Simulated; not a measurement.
**ZrS: a failed or faulty run and its cure**

System: ZrS (Fm-3m, 2 atoms in the cell).
Method of the first run: DFT r2SCAN, scalar-relativistic, plane waves, PAW.

The structure derives from an entry of the Crystallography Open Database. Text and figures count atoms from 1; the logs count them from 0 in places.

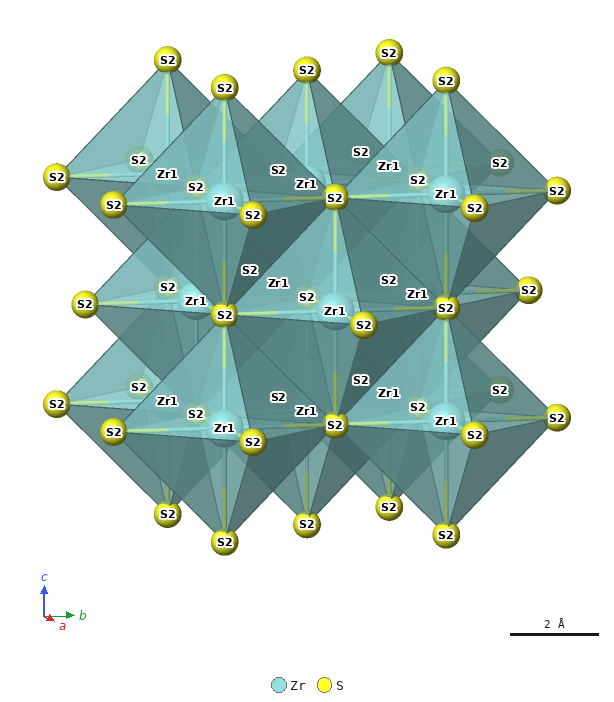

The structure (polyhedral view of the cell 4 times as large as that of the calculation, set on its symmetry axes, seen slightly off an axis; polyhedra are completed across the faces of the cell; atoms are numbered from 1 in the order of the input). An atom can appear more than once, as a periodic image.

### Input file, the first run
```yaml
crystal:
  lattice:
    - [0.0, 2.625, 2.625]
    - [2.625, 0.0, 2.625]
    - [2.625, 2.625, 0.0]
  atoms:
    - { symbol: Zr, position: [0.0, 0.0, 0.0] }
    - { symbol: S, position: [0.5, 0.5, 0.5] }
basis:
  ecutwfc: 500
kpoints:
  mp_grid: { grid: [14, 14, 14] }
hamiltonian:
  xc: r2scan
scf:
  occupations: { method: gaussian, width: 0.1 }
  n_extra_bands: 0
output:
  forces: true
  stress: true
  eigenvalues: true
```

Command:
```bash
dft run input.yaml --threads 1 --pin off --max-ram 2560MiB --backend cpu --events-out ev --progress --plain --runs-dir out
```

Hardware: 1 thread of Intel Xeon (Emerald Rapids), 32 GiB of memory available, shared host.

### Output (the first run)
```
Error: inconsistent input (scf.n_extra_bands, scf.occupations.method): n_bands = 9 leaves no empty band above the 9 bands per channel that the deck's 18 electrons occupy, and the occupations search for the Fermi level (a smearing at a finite width, or tetrahedra): a level found among occupied bands alone can fill a metal as an insulator; raise scf.n_extra_bands until at least 10 bands are solved (omitted, it auto-derives to 13) (see scf.n_extra_bands in the input reference)
```

### What should be changed in this input?

The program refused the input: “inconsistent input (scf.n_extra_bands, scf.occupations.method): n_bands = 9 leaves no empty band above the 9 bands per channel that the deck's 18 electrons occupy, and the occupations search for the Fermi level (a smearing at a finite width, or tetrahedra): a level found among occupied bands alone can fill a metal as an insulator …”

A run of the same system that converges differs from this input as follows (lines with − go, lines with + come):
```diff
-  n_extra_bands: 0
+  populations: true
```

### Output, shortened to warnings, some set-up lines, iterations and results (the second run)
```
Basis set: ecut = 500 eV, 941 PW (Γ), exchange–correlation on 120×120×120 points (64 copies of the dense FFT grid, shifted against one another)
Symmetry: 48 space group operations
k-points: 104 of 2744
Initial density: superposition of atomic densities (neutral atoms: chi_scale 0, normalization atom), corrected by the library's trained network
[...]
SCF iter   1: F=—  HF=-5103.906742 eV  |F-HF|=—  |Δ(HF+E_count)|=         —  Δρ=7.27e-3  dr2=1.84e-2  dr2_τ=1.63e-2  ethr=1.77e-3  ⟨swp⟩=5.1  Hψ=17926  notcnv=0  defer=3
SCF iter   2: F=—  HF=-5103.972555 eV  |F-HF|=—  |Δ(HF+E_count)|=   6.58e-2  Δρ=4.85e-3  dr2=8.41e-3  dr2_τ=1.67e-4  ethr=1.02e-4  ⟨swp⟩=2.0  Hψ=3692  notcnv=0  defer=264
SCF iter   3: F=—  HF=-5103.972268 eV  |F-HF|=—  |Δ(HF+E_count)|=   2.87e-4  Δρ=1.24e-3  dr2=7.18e-4  dr2_τ=1.47e-4  ethr=4.67e-5  ⟨swp⟩=2.4  Hψ=2705  notcnv=0  defer=264
SCF iter   4: F=—  HF=-5103.972197 eV  |F-HF|=—  |Δ(HF+E_count)|=   7.06e-5  Δρ=3.60e-4  dr2=2.63e-5  dr2_τ=1.95e-6  ethr=3.99e-6  ⟨swp⟩=2.2  Hψ=2016  notcnv=0  defer=264
SCF iter   5: F=—  HF=-5103.972220 eV  |F-HF|=—  |Δ(HF+E_count)|=   2.21e-5  Δρ=8.66e-5  dr2=2.53e-6  dr2_τ=1.39e-7  ethr=1.46e-7  ⟨swp⟩=2.1  Hψ=2273  notcnv=0  defer=264
SCF iter   6: F=—  HF=-5103.972222 eV  |F-HF|=—  |Δ(HF+E_count)|=   2.86e-6  Δρ=1.89e-5  dr2=1.66e-7  dr2_τ=2.25e-9  ethr=1.41e-8  ⟨swp⟩=2.0  Hψ=1997  notcnv=0  defer=264
SCF iter   7: F=-5103.972223 eV  HF=-5103.972223 eV  |F-HF|=3.00e-9  |Δ(HF+E_count)|=   2.24e-7  Δρ=6.05e-6  dr2=1.61e-8  dr2_τ=6.29e-10  ethr=5.56e-10  ⟨swp⟩=8.1  Hψ=8678  …
SCF 1 converged in 7 iterations: F = -5103.972223 eV  dr2 = 1.61e-8
SCF converged after 7 iterations
Free energy (F): -5103.972223 eV
Harris-Foulkes:  -5103.972223 eV  (|F-HF|=3.00e-9)
Internal energy: -5103.964556 eV  (E = F + TS)
E sigma→0 (E₀):  -5103.968389 eV
Entropy (-TS):   -0.007667 eV (-3.834 meV/atom)
Fermi energy:    14.827267 eV
--- Per-component energies (eV) ---
  E_band       = -84.365492
  E_kinetic    = 443.701088
  E_local      = -697.413260  (includes V_loc(G=0)·N_el)
  E_nonlocal   = 107.332159
  E_hartree    = 219.715147
  E_xc         = -249.455629
  E_vxc        = -307.991510  (∫ρ·V_xc dr)
  E_paw        = -3580.590095  (= ΣΔE_a)
  E_vpaw       = -86.085203  (= ΣTr[D̂ρ^β])
  E_aug_tail   = 0.000009  (compensation charges beyond the density's cutoff)
  E_vtau       = 16.661271  (kinetic-family band-sum trace: ∫τ·v_τ [+ j·A + Jᵃ·Aᵃ] dr)
  E_ewald      = -1346.979466
  E_core_change = -0.274508  (= ΣΔE_core)
  E_smearing   = -0.007667  (= −TS)
  E_closure    = -0.000000  (closes the sum)
  Σ components = -5103.972223   (vs F -5103.972223, Δ=0.00e0)
--- Forces (eV/Å), atoms counted from 1 ---
  atom   1  Zr    -0.00000000     0.00000000    -0.00000000
  atom   2  S      0.00000000     0.00000000     0.00000000
  max |Σ_I F_I| component: 6.05e-30 eV/Å
--- Stress (GPa, compression-positive) ---
       -1.981007       0.000000       0.000000
        0.000000      -1.981007      -0.000000
       -0.000000       0.000000      -1.981007
  P = ⅓ Tr σ = -1.9810 GPa (-19.810 kbar)
--- Löwdin populations: 2 sites ---
  site symbol       q [e]
     0     Zr     11.6541
     1      S      6.2032
  spilling = 0.007931 (of n_electrons = 18.000000)
```

### The two runs side by side

| quantity | the first run | the second run |
| --- | --- | --- |
| outcome | refused | converged |
| free energy per atom (eV) | – | −2551.9861 |
| gap on the mesh (eV) | – | 0.00 |
| pressure (GPa) | – | −1.98 |
| volume per atom (Å³) | – | 18.09 |
| largest force (eV/Å) | – | 0.000 |
| SCF iterations | – | 7 |
| irreducible k-points | – | 104 |
| plane waves at Γ | – | 941 |
